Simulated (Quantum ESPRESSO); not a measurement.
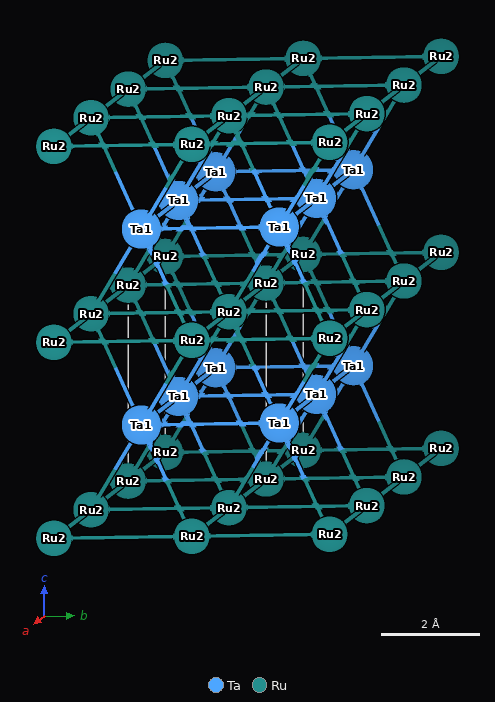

Figure 1. The structure (ball-and-stick view of the cell of the calculation, repeated 3 × 2 × 2, seen slightly off an axis; atoms are numbered from 1 in the order of the input). An atom can appear more than once, as a periodic image.

TaRu: single-point calculation

The run: single-point calculation of TaRu (Cmmm, 2 atoms in the cell). Method and program: Kohn-Sham DFT of a periodic cell, PBE, SSSP 1.3 efficiency PBE, no spin polarisation (Quantum ESPRESSO 7.5).

The structure derives from a Materials Project entry. The volume is scaled by 0.96.

**The program's output**
```
This program is part of the open-source Quantum ESPRESSO suite
     for quantum simulation of materials; please cite
         "P. Giannozzi et al., J. Phys.:Condens. Matter 21 395502 (2009);
         "P. Giannozzi et al., J. Phys.:Condens. Matter 29 465901 (2017);
         "P. Giannozzi et al., J. Chem. Phys. 152 154105 (2020);
          URL
     in publications or presentations arising from this work. More details at

     Message from routine setup:
     using ibrav=0 with symmetry is DISCOURAGED, use correct ibrav instead

     G-vector sticks info
     --------------------
     sticks:   dense  smooth     PW     G-vecs:    dense   smooth      PW
     Sum         941     523    169                32499    13109    2417

     Using Slab Decomposition

     bravais-lattice index     =            0
     lattice parameter (alat)  =       5.3445  a.u.
     unit-cell volume          =     208.8944 (a.u.)^3
     number of atoms/cell      =            2
     number of atomic types    =            2
     number of electrons       =        29.00
     number of Kohn-Sham states=           22
     kinetic-energy cutoff     =      60.0000  Ry
     charge density cutoff     =     440.0000  Ry
     scf convergence threshold =      4.0E-10
     mixing beta               =       0.5000
     number of iterations used =            8  plain     mixing
     Exchange-correlation= PBE
                           (   1   4   3   4   0   0   0)

     celldm(1)=   5.344486  celldm(2)=   0.000000  celldm(3)=   0.000000
     celldm(4)=   0.000000  celldm(5)=   0.000000  celldm(6)=   0.000000

     crystal axes: (cart. coord. in units of alat)
               a(1) = (   0.576967  -0.816768   0.000000 )
               a(2) = (   0.576967   0.816768   0.000000 )
               a(3) = (   0.000000   0.000000   1.451876 )

     reciprocal axes: (cart. coord. in units 2 pi/alat)
               b(1) = (  0.866601 -0.612169  0.000000 )
               b(2) = (  0.866601  0.612169 -0.000000 )
               b(3) = ( -0.000000  0.000000  0.688764 )

     PseudoPot. # 1 for Ta read from file:
     Ta_pbe_v1.uspp.F.UPF
     Pseudo is Ultrasoft + core correction, Zval = 13.0
     Generated by new atomic code, or converted to UPF format
     Using radial grid of  921 points,  7 beta functions with:
                l(1) =   0
                l(2) =   0
                l(3) =   1
                l(4) =   1
                l(5) =   2
                l(6) =   2
                l(7) =   3
     Q(r) pseudized with  6 coefficients,  rinner =    1.300   1.300   1.300
                                                       1.300   1.300   1.300
                                                       1.300

     PseudoPot. # 2 for Ru read from file:
     Ru_ONCV_PBE-1.0.oncvpsp.upf
     Pseudo is Norm-conserving, Zval = 16.0
     Generated using ONCVPSP code by D. R. Hamann
     Using radial grid of 1458 points,  6 beta functions with:
                l(1) =   0
                l(2) =   0
                l(3) =   1
                l(4) =   1
                l(5) =   2
                l(6) =   2

     atomic species   valence    mass     pseudopotential
     Ta               13.00   180.94790     Ta( 1.00)
     Ru               16.00   101.07000     Ru( 1.00)

      8 Sym. Ops., with inversion, found

   Cartesian axes

     site n.     atom                  positions (alat units)
         1        Ta     tau(   1) = (   0.5769669   0.0000000   0.7259381  )
         2        Ru     tau(   2) = (   0.0000000   0.0000000   0.0000000  )

     number of k points=   124  Fermi-Dirac smearing, width (Ry)=  0.0037

     Number of k-points >= 100: set verbosity='high' to print them.

     Dense  grid:    32499 G-vectors     FFT dimensions: (  36,  36,  54)

     Smooth grid:    13109 G-vectors     FFT dimensions: (  27,  27,  40)

     Initial potential from superposition of free atoms

     starting charge      28.9983, renormalised to      29.0000

     negative rho (up, down):  9.349E-02 0.000E+00
     Starting wfcs are   23 randomized atomic wfcs

     Self-consistent Calculation

     iteration #  1     ecut=    60.00 Ry     beta= 0.50
     Davidson diagonalization with overlap
     ethr =  1.00E-02,  avg # of iterations =  4.5

     negative rho (up, down):  9.577E-02 0.000E+00

     total energy              =    -330.26550684 Ry
     estimated scf accuracy    <       0.33639534 Ry

     iteration #  2     ecut=    60.00 Ry     beta= 0.50
     Davidson diagonalization with overlap
     ethr =  1.16E-03,  avg # of iterations =  2.3

     negative rho (up, down):  9.634E-02 0.000E+00

     total energy              =    -330.13650263 Ry
     estimated scf accuracy    <       3.10292505 Ry

     iteration #  3     ecut=    60.00 Ry     beta= 0.50
     Davidson diagonalization with overlap
     ethr =  1.16E-03,  avg # of iterations =  2.1

     negative rho (up, down):  9.836E-02 0.000E+00

     total energy              =    -330.44291429 Ry
     estimated scf accuracy    <       0.00601635 Ry

     iteration #  4     ecut=    60.00 Ry     beta= 0.50
     Davidson diagonalization with overlap
     ethr =  2.07E-05,  avg # of iterations =  3.7

     negative rho (up, down):  9.854E-02 0.000E+00

     total energy              =    -330.44392360 Ry
     estimated scf accuracy    <       0.00146668 Ry

     iteration #  5     ecut=    60.00 Ry     beta= 0.50
     Davidson diagonalization with overlap
     ethr =  5.06E-06,  avg # of iterations =  1.3

     negative rho (up, down):  9.904E-02 0.000E+00

     total energy              =    -330.44412339 Ry
     estimated scf accuracy    <       0.00009580 Ry

     iteration #  6     ecut=    60.00 Ry     beta= 0.50
     Davidson diagonalization with overlap
     ethr =  3.30E-07,  avg # of iterations =  1.2

     negative rho (up, down):  9.910E-02 0.000E+00

     total energy              =    -330.44412614 Ry
     estimated scf accuracy    <       0.00000901 Ry

     iteration #  7     ecut=    60.00 Ry     beta= 0.50
     Davidson diagonalization with overlap
     ethr =  3.11E-08,  avg # of iterations =  2.0

     negative rho (up, down):  9.911E-02 0.000E+00

     total energy              =    -330.44412732 Ry
     estimated scf accuracy    <       0.00000066 Ry

     iteration #  8     ecut=    60.00 Ry     beta= 0.50
     Davidson diagonalization with overlap
     ethr =  2.28E-09,  avg # of iterations =  1.8

     negative rho (up, down):  9.911E-02 0.000E+00

     total energy              =    -330.44412740 Ry
     estimated scf accuracy    <       0.00000002 Ry

     iteration #  9     ecut=    60.00 Ry     beta= 0.50
     Davidson diagonalization with overlap
     ethr =  5.55E-11,  avg # of iterations =  2.0

     negative rho (up, down):  9.911E-02 0.000E+00

     total energy              =    -330.44412741 Ry
     estimated scf accuracy    <          2.9E-09 Ry

     iteration # 10     ecut=    60.00 Ry     beta= 0.50
     Davidson diagonalization with overlap
     ethr =  9.98E-12,  avg # of iterations =  2.0

     negative rho (up, down):  9.911E-02 0.000E+00

     End of self-consistent calculation

     Number of k-points >= 100: set verbosity='high' to print the bands.

     the Fermi energy is    21.7358 ev

!    total energy              =    -330.44412741 Ry
     estimated scf accuracy    <          2.7E-10 Ry
     smearing contrib. (-TS)   =      -0.00134508 Ry
     internal energy E=F+TS    =    -330.44278233 Ry

     The total energy is F=E-TS. E is the sum of the following terms:
     one-electron contribution =     -54.17214613 Ry
     hartree contribution      =      44.82360063 Ry
     xc contribution           =     -62.18924223 Ry
     ewald contribution        =    -258.90499459 Ry

     convergence has been achieved in  10 iterations

     negative rho (up, down):  9.911E-02 0.000E+00

     Forces acting on atoms (cartesian axes, Ry/au):

     atom    1 type  1   force =     0.00000000    0.00000000    0.00000000
     atom    2 type  2   force =     0.00000000    0.00000000    0.00000000

     Total force =     0.000000     Total SCF correction =     0.000000

     Computing stress (Cartesian axis) and pressure

     negative rho (up, down):  9.911E-02 0.000E+00
          total   stress  (Ry/bohr**3)                   (kbar)     P=       96.29
   0.00073823  -0.00000000   0.00000000          108.60       -0.00        0.00
  -0.00000000   0.00045022   0.00000000           -0.00       66.23        0.00
   0.00000000   0.00000000   0.00077521            0.00        0.00      114.04

=------------------------------------------------------------------------------=
   JOB DONE.
=------------------------------------------------------------------------------=
```

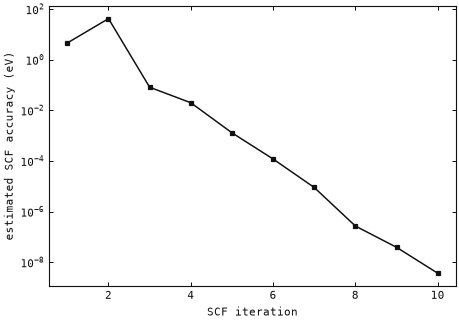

Figure 2. Convergence of the self-consistent field: estimated SCF accuracy against the iteration. The field takes 10 iterations in all.

This output came from the following input.

**Input file**
```
&CONTROL
  calculation = 'scf'
  prefix = 'pwscf'
  outdir = './tmp'
  pseudo_dir = './pseudo'
  tprnfor = .true.
  tstress = .true.
  disk_io = 'nowf'
/
&SYSTEM
  ibrav = 0
  nat = 2
  ntyp = 2
  ecutwfc = 60
  ecutrho = 440
  nbnd = 22
  occupations = 'smearing'
  smearing = 'fd'
  degauss = 0.00367493
/
&ELECTRONS
  conv_thr = 4d-10
  electron_maxstep = 120
  mixing_beta = 0.5
/
ATOMIC_SPECIES
Ta   180.9479 Ta_pbe_v1.uspp.F.UPF
Ru   101.0700 Ru_ONCV_PBE-1.0.oncvpsp.upf
CELL_PARAMETERS angstrom
   1.6317662595   -2.3099657016    0.0000000000
   1.6317662595    2.3099657016    0.0000000000
   0.0000000000    0.0000000000    4.1061671444
ATOMIC_POSITIONS crystal
Ta     0.5000000000    0.5000000000    0.5000000000
Ru     0.0000000000    0.0000000000    0.0000000000
K_POINTS automatic
10 10 7 0 0 0
```

Command:
```bash
OMP_NUM_THREADS=1 pw.x -in pw.in > pw.out
```

**Results in brief**

| quantity | value |
| --- | --- |
| outcome | converged |
| space group (tolerance 0.01 Å) | Cmmm (65) |
| electrons treated | 29 |
| free energy | −4495.9214 eV |
| Fermi energy | 21.736 eV |
| gap on the k-point mesh | none (metallic) |
| pressure | 9.63 GPa |
| largest force (length of the vector) | under 0.001 eV/Å |
| hardware | 1 thread of Intel Xeon (Sapphire Rapids), 16 GiB of memory available, shared host |
| wall time | 40 s |
| peak memory | 0.31 GiB |

**Remarks**

Notes on the run: negative rho. Spin–orbit coupling is left out, which matters for Ta. The cell is under a pressure of 9.6 GPa at this level, so it is not at its volume of zero pressure.
